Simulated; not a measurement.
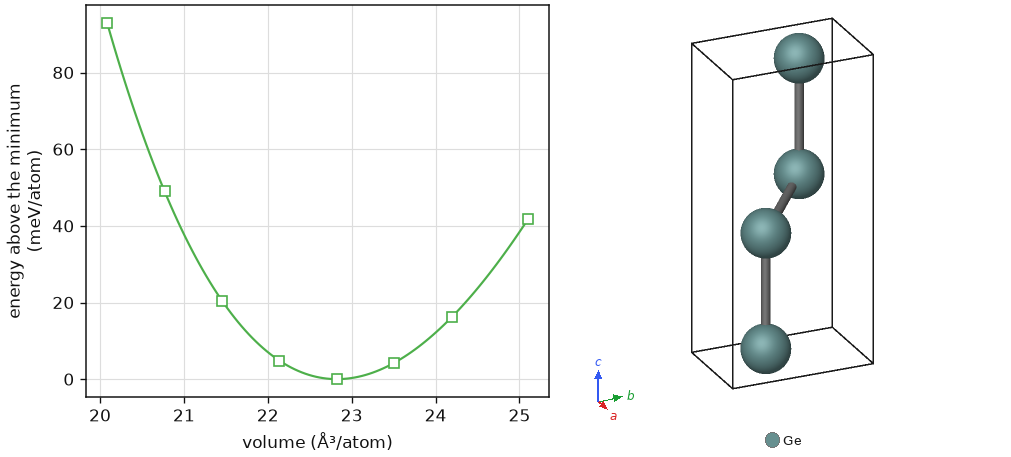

Plotted: energy above the minimum against volume for Ge, space group P6_3/mmc (No. 194). The conventional cell is drawn beside the plot.

Starting cell:
```yaml
crystal:
  lattice:
    - [3.99565, 0.00000, 0.00000]
    - [-1.99782, 3.46033, 0.00000]
    - [0.00000, 0.00000, 6.60271]
  atoms:
    - { symbol: Ge, position: [0.66667, 0.33333, 0.06298] }
    - { symbol: Ge, position: [0.33333, 0.66667, 0.56298] }
    - { symbol: Ge, position: [0.66667, 0.33333, 0.43702] }
    - { symbol: Ge, position: [0.33333, 0.66667, 0.93702] }
```

Calculation: third-order Birch-Murnaghan fit to density functional energies at scaled volumes of the given relaxed cell, shape and atoms relaxed at each volume (as far as symmetry leaves them free); energies count from the fitted minimum; plane waves with PAW datasets, Γ-centred k mesh. Level: r2SCAN, no spin polarisation.

- wave cutoff: 500 eV
- k mesh: 12×12×6
- occupations: Gaussian
- smearing width: 0.01 eV

From this curve and the settings, what does the calculation give for the pressure and gap on the k mesh at the same points?

The pressure falls from 12.28 GPa at volume 20.084 Å³/atom to −5.37 GPa at 25.105 Å³/atom, and changes sign near 22.82 Å³/atom. The gap on the k mesh is zero at volume 23.507 Å³/atom and open elsewhere, at most 0.413 eV at 20.084 Å³/atom.

```tsv
volume (Å³/atom)	pressure (GPa)	gap on the k mesh (eV)
20.084	12.28	0.413
20.769	8.38	0.382
21.453	5.10	0.277
22.138	2.33	0.190
22.823	-0.01	0.097
23.507	-1.94	0.000
24.192	-3.57	0.061
25.105	-5.37	0.080
```

Keep in mind: a crossing between the sampled k points may be missed; the gap is small or closes, and spin-orbit coupling could change it; narrow smearing for a metal.

Wall time of the runs with 4 atoms in the input, where recorded: r2SCAN cell relaxation, 56 s on one thread of Intel Xeon 6975P-C (Granite Rapids); r2SCAN fixed-volume relaxation (7 runs), 58 s to 2.1 min each on one thread of Arm Neoverse V2. Launch command: `dft run input.yaml --threads 1 --pin off --max-ram 2560MiB --backend cpu --events-out ev --progress --plain --runs-dir out`. The times give a sense of scale, and aren't a controlled comparison. The hosts were shared, so the times are rough. The program was a development build.
